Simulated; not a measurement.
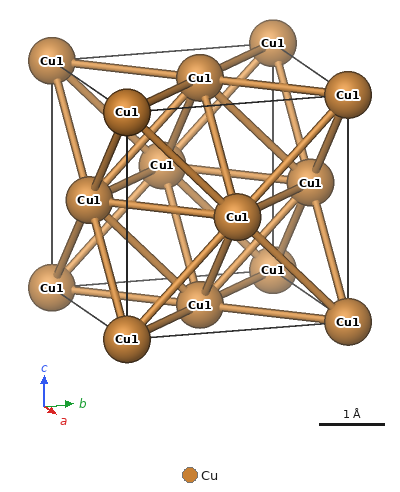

The input geometry of run 1 (ball-and-stick view of the cell 4 times as large as that of the calculation, set on its symmetry axes, seen slightly off an axis; atoms are numbered from 1 in the order of the input). Near neighbours in the crystal (not all of them lie inside the picture): Cu has 12 Cu at 2.56 Å.

**Cu: a changed input and its effect**

System: Cu (1 atom in the cell).
Method of run 1: DFT r2SCAN, scalar-relativistic, plane waves, PAW, no spin polarisation.

The structure derives from an entry of the Crystallography Open Database. Text and figures count atoms from 1; the logs count them from 0 in places.

### Input, run 1
```yaml
crystal:
  lattice:
    - [0.0, 1.8075, 1.8075]
    - [1.8075, 0.0, 1.8075]
    - [1.8075, 1.8075, 0.0]
  atoms:
    - { symbol: Cu, position: [0.0, 0.0, 0.0] }
basis:
  ecutwfc: 500
kpoints:
  mp_grid: { grid: [8, 8, 8] }
hamiltonian:
  xc: r2scan
scf:
  occupations: { method: gaussian, width: 0.1 }
output:
  forces: true
  stress: true
  eigenvalues: true
```

Command:
```bash
dft run input.yaml --threads 1 --pin off --max-ram 2560MiB --backend cpu --events-out ev --progress --plain --runs-dir out
```

Hardware: 1 thread of Arm Neoverse V1, 24 GiB of memory available, shared host.

### Output, shortened to warnings, some set-up lines, iterations and results (run 1)
```
Basis set: ecut = 500 eV, 307 PW (Γ), exchange–correlation on 80×80×80 points (64 copies of the dense FFT grid, shifted against one another)
Symmetry: 48 space group operations
k-points: 29 of 512
Initial density: superposition of atomic densities (neutral atoms: chi_scale 0, normalization atom), corrected by the library's trained network
[...]
SCF iter   1: F=—  HF=-6631.220802 eV  |F-HF|=—  |Δ(HF+E_count)|=         —  Δρ=4.16e-2  dr2=1.13e-1  dr2_τ=8.56e-4  ethr=1.77e-3  ⟨swp⟩=5.1  Hψ=1998  notcnv=0
SCF iter   2: F=—  HF=-6631.234626 eV  |F-HF|=—  |Δ(HF+E_count)|=   1.38e-2  Δρ=4.23e-2  dr2=1.14e-1  dr2_τ=1.20e-3  ethr=5.93e-4  ⟨swp⟩=2.5  Hψ=945  notcnv=0  defer=10
SCF iter   3: F=—  HF=-6631.200240 eV  |F-HF|=—  |Δ(HF+E_count)|=   3.44e-2  Δρ=3.01e-3  dr2=6.40e-4  dr2_τ=4.65e-6  ethr=5.93e-4  ⟨swp⟩=2.3  Hψ=721  notcnv=0  defer=10
SCF iter   4: F=—  HF=-6631.200168 eV  |F-HF|=—  |Δ(HF+E_count)|=   7.24e-5  Δρ=1.09e-3  dr2=9.54e-5  dr2_τ=1.37e-6  ethr=3.37e-6  ⟨swp⟩=2.2  Hψ=576  notcnv=0  defer=10
SCF iter   5: F=—  HF=-6631.200168 eV  |F-HF|=—  |Δ(HF+E_count)|=   2.50e-7  Δρ=1.77e-4  dr2=3.18e-6  dr2_τ=2.71e-8  ethr=5.02e-7  ⟨swp⟩=1.9  Hψ=494  notcnv=0  defer=10
SCF iter   6: F=-6631.200171 eV  HF=-6631.200171 eV  |F-HF|=5.36e-8  |Δ(HF+E_count)|=   3.59e-6  Δρ=2.69e-5  dr2=5.44e-8  dr2_τ=7.54e-10  ethr=5.26e-10  ⟨swp⟩=4.6  Hψ=1921  …
SCF 1 converged in 6 iterations: F = -6631.200171 eV  dr2 = 5.44e-8
SCF converged after 6 iterations
Free energy (F): -6631.200171 eV
Harris-Foulkes:  -6631.200171 eV  (|F-HF|=5.36e-8)
Internal energy: -6631.197029 eV  (E = F + TS)
E sigma→0 (E₀):  -6631.198600 eV
Entropy (-TS):   -0.003143 eV (-3.143 meV/atom)
Fermi energy:    16.490726 eV
--- Per-component energies (eV) ---
  E_band       = -385.936453
  E_kinetic    = 299.669334
  E_local      = -4061.416838  (includes V_loc(G=0)·N_el)
  E_nonlocal   = 395.802889
  E_hartree    = 1793.702747
  E_xc         = -83.626685
  E_vxc        = -124.404937  (∫ρ·V_xc dr)
  E_paw        = -1678.573809  (= ΣΔE_a)
  E_vpaw       = -491.964185  (= ΣTr[D̂ρ^β])
  E_aug_tail   = 0.000137  (compensation charges beyond the density's cutoff)
  E_vtau       = 8.952190  (kinetic-family band-sum trace: ∫τ·v_τ [+ j·A + Jᵃ·Aᵃ] dr)
  E_ewald      = -3296.453696
  E_core_change = -0.301108  (= ΣΔE_core)
  E_smearing   = -0.003143  (= −TS)
  E_closure    = -0.000000  (closes the sum)
  Σ components = -6631.200171   (vs F -6631.200171, Δ=0.00e0)
--- Forces (eV/Å), atoms counted from 1 ---
  atom   1  Cu    -0.00000000     0.00000000    -0.00000000
  max |Σ_I F_I| component: 9.45e-32 eV/Å
--- Stress (GPa, compression-positive) ---
       -3.944026       0.000000       0.000000
        0.000000      -3.944026       0.000000
       -0.000000      -0.000000      -3.944026
  P = ⅓ Tr σ = -3.9440 GPa (-39.440 kbar)
```

Run 2 used a changed input.

### The two runs side by side

| quantity | run 1 | run 2 |
| --- | --- | --- |
| outcome | converged | converged |
| free energy per atom (eV) | −6631.2002 | −6631.2337 |
| energy per atom, smearing taken to zero (eV) | −6631.1986 | −6631.2331 |
| gap on the mesh (eV) | 0.00 | 0.00 |
| pressure (GPa) | −3.94 | −4.80 |
| largest force (eV/Å) | 0.000 | 0.000 |
| SCF iterations | 6 | 6 |
| irreducible k-points | 29 | 256 |
| plane waves at Γ | 307 | 307 |
| wall time (shared host) | 1.2 s | 7.3 s |

What was changed in the input?

The change (lines with − go, lines with + come):
```diff
-  mp_grid: { grid: [8, 8, 8] }
+  mp_grid: { grid: [20, 20, 20] }
+  populations: true
```

The free energy of run 2 is 33.5 meV per atom lower, which measures how much it depends on this numerical setting. The pressure goes from −3.94 to −4.80 GPa. The number of SCF iterations is the same. The irreducible k-points go from 29 to 256.

### Output, shortened to warnings, some set-up lines, iterations and results (run 2)
```
Basis set: ecut = 500 eV, 307 PW (Γ), exchange–correlation on 80×80×80 points (64 copies of the dense FFT grid, shifted against one another)
Symmetry: 48 space group operations
k-points: 256 of 8000
Initial density: superposition of atomic densities (neutral atoms: chi_scale 0, normalization atom), corrected by the library's trained network
[...]
SCF iter   1: F=—  HF=-6631.253019 eV  |F-HF|=—  |Δ(HF+E_count)|=         —  Δρ=4.06e-2  dr2=1.07e-1  dr2_τ=8.42e-4  ethr=1.77e-3  ⟨swp⟩=5.2  Hψ=17779  notcnv=0
SCF iter   2: F=—  HF=-6631.266372 eV  |F-HF|=—  |Δ(HF+E_count)|=   1.34e-2  Δρ=4.09e-2  dr2=1.07e-1  dr2_τ=1.13e-3  ethr=5.63e-4  ⟨swp⟩=2.4  Hψ=8168  notcnv=0  defer=104
SCF iter   3: F=—  HF=-6631.233748 eV  |F-HF|=—  |Δ(HF+E_count)|=   3.26e-2  Δρ=3.10e-3  dr2=6.59e-4  dr2_τ=5.15e-6  ethr=5.62e-4  ⟨swp⟩=2.2  Hψ=6124  notcnv=0  defer=104
SCF iter   4: F=—  HF=-6631.233690 eV  |F-HF|=—  |Δ(HF+E_count)|=   5.85e-5  Δρ=6.82e-4  dr2=4.04e-5  dr2_τ=9.02e-7  ethr=3.47e-6  ⟨swp⟩=2.2  Hψ=5214  notcnv=0  defer=104
SCF iter   5: F=—  HF=-6631.233694 eV  |F-HF|=—  |Δ(HF+E_count)|=   3.86e-6  Δρ=1.46e-4  dr2=1.72e-6  dr2_τ=2.57e-8  ethr=2.13e-7  ⟨swp⟩=2.1  Hψ=4634  notcnv=0  defer=104
SCF iter   6: F=-6631.233697 eV  HF=-6631.233697 eV  |F-HF|=4.34e-8  |Δ(HF+E_count)|=   3.52e-6  Δρ=2.52e-5  dr2=4.53e-8  dr2_τ=6.30e-10  ethr=5.26e-10  ⟨swp⟩=4.8  Hψ=17167  …
SCF 1 converged in 6 iterations: F = -6631.233697 eV  dr2 = 4.53e-8
SCF converged after 6 iterations
Free energy (F): -6631.233697 eV
Harris-Foulkes:  -6631.233697 eV  (|F-HF|=4.34e-8)
Internal energy: -6631.232463 eV  (E = F + TS)
E sigma→0 (E₀):  -6631.233080 eV
Entropy (-TS):   -0.001235 eV (-1.235 meV/atom)
Fermi energy:    16.529438 eV
--- Per-component energies (eV) ---
  E_band       = -386.186525
  E_kinetic    = 299.625093
  E_local      = -4061.113077  (includes V_loc(G=0)·N_el)
  E_nonlocal   = 395.707096
  E_hartree    = 1793.451214
  E_xc         = -83.631781
  E_vxc        = -124.411908  (∫ρ·V_xc dr)
  E_paw        = -1678.516340  (= ΣΔE_a)
  E_vpaw       = -491.866221  (= ΣTr[D̂ρ^β])
  E_aug_tail   = 0.000137  (compensation charges beyond the density's cutoff)
  E_vtau       = 8.952000  (kinetic-family band-sum trace: ∫τ·v_τ [+ j·A + Jᵃ·Aᵃ] dr)
  E_ewald      = -3296.453696
  E_core_change = -0.301108  (= ΣΔE_core)
  E_smearing   = -0.001235  (= −TS)
  E_closure    = -0.000000  (closes the sum)
  Σ components = -6631.233697   (vs F -6631.233697, Δ=0.00e0)
--- Forces (eV/Å), atoms counted from 1 ---
  atom   1  Cu    -0.00000000     0.00000000    -0.00000000
  max |Σ_I F_I| component: 9.04e-32 eV/Å
--- Stress (GPa, compression-positive) ---
       -4.802907       0.000000       0.000000
        0.000000      -4.802907      -0.000000
        0.000000      -0.000000      -4.802907
  P = ⅓ Tr σ = -4.8029 GPa (-48.029 kbar)
--- Löwdin populations: 1 site ---
  site symbol       q [e]
     0     Cu     18.8385
  spilling = 0.008500 (of n_electrons = 19.000000)
```
